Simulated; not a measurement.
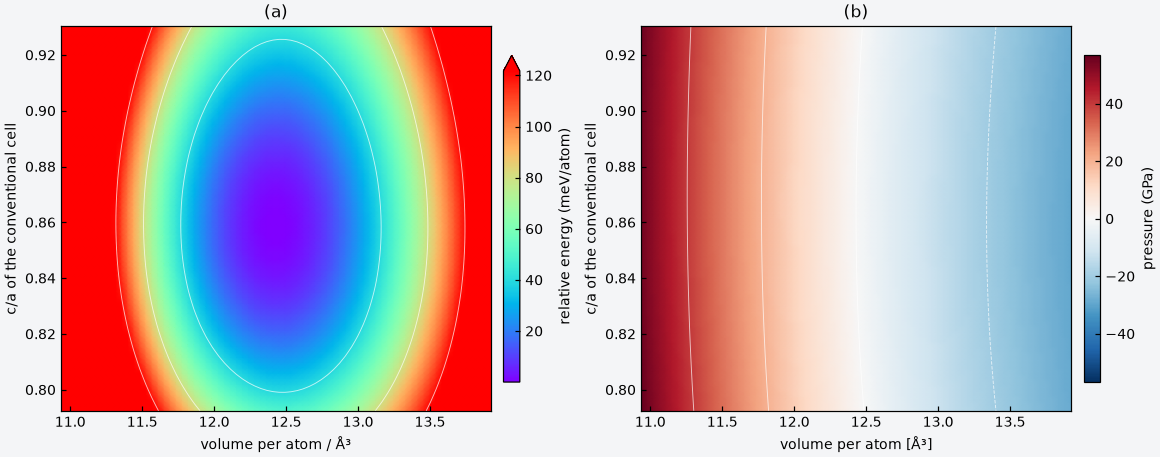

BW2 (I4/mcm, No. 140; 6 atoms in the cell). The energy is mapped over volume and the cell's shape. The first coordinate is: volume per atom; the second: c/a of the conventional cell. Nothing is relaxed (fractional coordinates fixed). Grid: 7 × 7 points. Points are written as (first, second). Energies: meV/atom, counted from the lowest grid point. Theory: DFT PBE, scalar-relativistic, plane waves, PAW. Settings: cutoff 520 eV, k-mesh 12×12×12, gaussian smearing 0.15 eV, no spin polarisation.

Panel (a) is the energy; panel (b) is the computed pressure, in GPa.

The picture shows a smooth colour map with a few white contour lines, one colour for all values above the top of the scale. Between grid points the surface is interpolated.

> How does the pressure vary over the map, and what is it at the lowest grid point?

It runs from −29 GPa at (13.92 Å³, 0.858) to 57 GPa at (10.94 Å³, 0.792). At the lowest grid point, (12.43 Å³, 0.858), it is 0 GPa. The pressure is minus the slope of the energy with volume, so it vanishes at the true minimum, which need not be a grid point.

```
c/a of the conventional cell ↓, volume per atom →  10.94  11.44  11.93  12.43  12.93  13.42  13.92
                                            0.930     56     34     16      1    −11    −20    −28
                                            0.906     55     33     15      0    −11    −21    −29
                                            0.882     55     33     15      0    −12    −21    −29
                                            0.858     55     33     15      0    −12    −22    −29
                                            0.836     55     33     15      0    −12    −21    −29
                                            0.814     56     34     15      1    −11    −21    −29
                                            0.792     57     34     16      1    −11    −20    −28
```

Cost: the run behind this (6 atoms in its input) took 13 min of wall time on 4 threads of Arm Neoverse N1. The command was `dft run input.yaml --threads 4 --pin off --max-ram 8192MiB --backend cpu --events-out ev --progress --plain --runs-dir out`. The host was shared, and the program was a development build.
